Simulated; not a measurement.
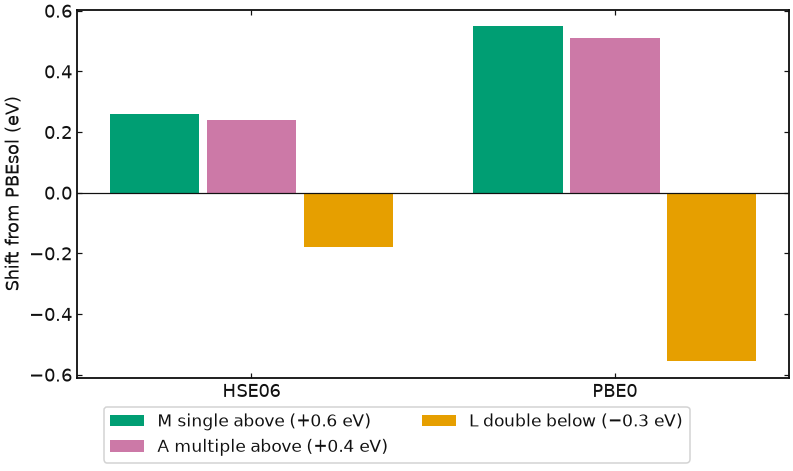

Levels near the Fermi level of NiAs-type TiAs, space group P6_3/mmc (No. 194), 4 atoms in the cell (a = 3.680 Å, c = 6.024 Å (hexagonal axes)), a metal, by three methods on one cell, as shifts from PBEsol. Each level is counted from the Fermi level of its run and named by k point, degeneracy (spin aside) and side; the legend gives its PBEsol energy. The cell is at −4 GPa in PBEsol.

Which method departs most from PBEsol, and how?

Answer. PBE0: it moves M single above by +0.55 eV, A multiple above by +0.51 eV and L double below by −0.55 eV. At these levels the other method stays within 0.26 eV of PBEsol.

| method | M single above (eV) | A multiple above (eV) | L double below (eV) |
| --- | --- | --- | --- |
| PBEsol | 0.60 | 0.41 | −0.29 |
| HSE06 | 0.86 | 0.65 | −0.47 |
| PBE0 | 1.14 | 0.92 | −0.85 |

Settings. PBEsol: built-in PAW, 8×8×4 k mesh in the self-consistent step, 420 eV cutoff, Fermi-Dirac smearing of 0.05 eV. HSE06: built-in PAW, 6×6×4 k mesh, 420 eV cutoff, Fermi-Dirac smearing of 0.05 eV. PBE0: built-in PAW, 6×6×4 k mesh, 420 eV cutoff, Fermi-Dirac smearing of 0.05 eV. No run carries moments or holds spin-orbit coupling.

Spin-orbit coupling is left out, which matters for As. The PAW data sets were made with another functional. The cell is a database's computed one. HSE06 and PBE0: the k mesh is thin for exact exchange. PBE0: unscreened exact exchange wrongly thins out the states at the Fermi level of a metal. The meshes or smearings differ, which moves the Fermi levels.

Run times: 3 timed runs behind this (inputs of 4 atoms) took 4.3 s to 2.4 min of wall time each, on 2 threads of AMD EPYC 7R13 (Zen 3) or Intel Xeon Platinum 8259CL (Skylake/Cascade Lake), plus one NVIDIA H100 GPU for 2 of the runs. Of these: PBE0 single point, 2 min on one NVIDIA H100 GPU, with 2 threads; HSE06 band structure, 2.4 min on one NVIDIA H100 GPU, with 2 threads. The times give a sense of scale, and aren't a controlled comparison. The hosts were shared, and the program was a development build.
